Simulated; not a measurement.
## Electronic structure of SiRu in real space

```
CELL_PARAMETERS angstrom
0.00000 2.96034 0.00000
0.00000 0.00000 2.96034
2.96034 0.00000 0.00000
ATOMIC_POSITIONS crystal
Si 0.50000 0.50000 0.41689
Ru 0.00000 0.00000 0.02309
```

Space group P4mm; a structure from a database of computed crystals, not necessarily the ambient phase; changed on purpose from its base cell (mode 4 frozen in at -0.244 Å, equal normal strain along x, y and z +0.0083); not relaxed (largest force 1.4 eV/Å); computed pressure about 2 GPa in this cell; computed without spin polarisation.

Method: DFT PBE, scalar-relativistic, plane waves, PAW.

In a PAW calculation such maps are meaningful between the atoms, not at the nuclei.

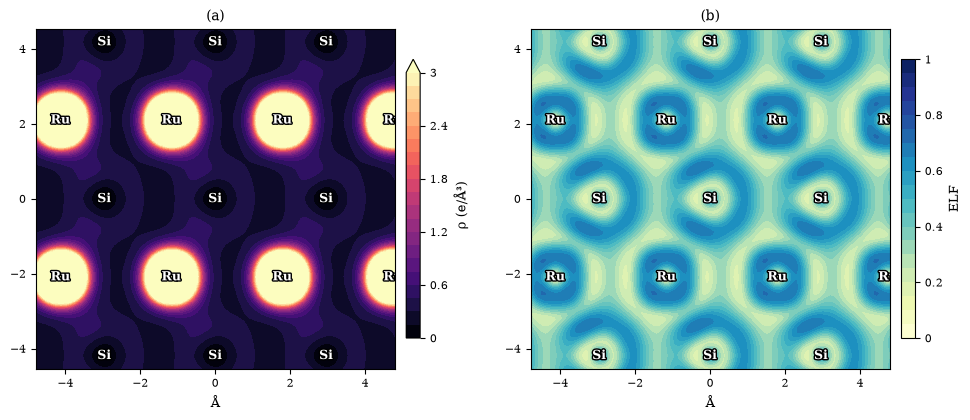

Figure 1. (a) valence charge density (pseudo); (b) ELF on the (110) plane of the conventional cell.

### Describe what can be read from this map.

The plane passes through Si and Ru nuclei.
Si–Ru (2.40 Å): ρ at the midpoint is about 0.57 e/Å³; the ELF peaks at about 0.70 in the valence shell of Si, 0.9 Å from its nucleus, and is about 0.45 at the midpoint.
Si–Ru (2.76 Å): ρ is about 0.3 e/Å³ halfway; the ELF peaks at about 0.60 in the valence shell of Si, 0.9 Å from its nucleus, and drops to about 0.25 between the two atoms.
Between the atoms the lowest density in this plane is 0.23 e/Å³.
The features right at Ru lie inside the PAW spheres, where the map follows smoothed inner orbitals and isn't to be read closely.

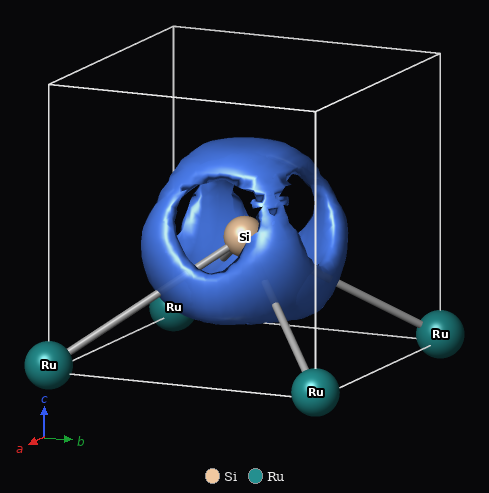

Figure 2. Isosurface of the electron localisation function at 0.6 (blue), seen at an oblique angle. Only the valence region is drawn (cores and ρ < 0.01 e/Å³ removed). Sticks mark near contacts.

### Describe the localisation domains.

The ELF exceeds this value in one region wrapped around Si (its valence shell), counted in one cell of 2 atoms. Any copies at cell faces, edges or corners count once.

### Does the calculation make it a metal, or give it a gap?

It has no gap at the Fermi level in this calculation.

Time and hardware: the PBE single point behind this (2 atoms in its input) needed 16 s of wall time on one thread of Arm Neoverse V1, with a peak memory of 0.43 GiB. The command was `dft run input.yaml --threads 1 --pin off --max-ram 2048MiB --backend cpu --events-out ev --progress --plain --runs-dir out`. The host was shared with other jobs. The program was a development build.
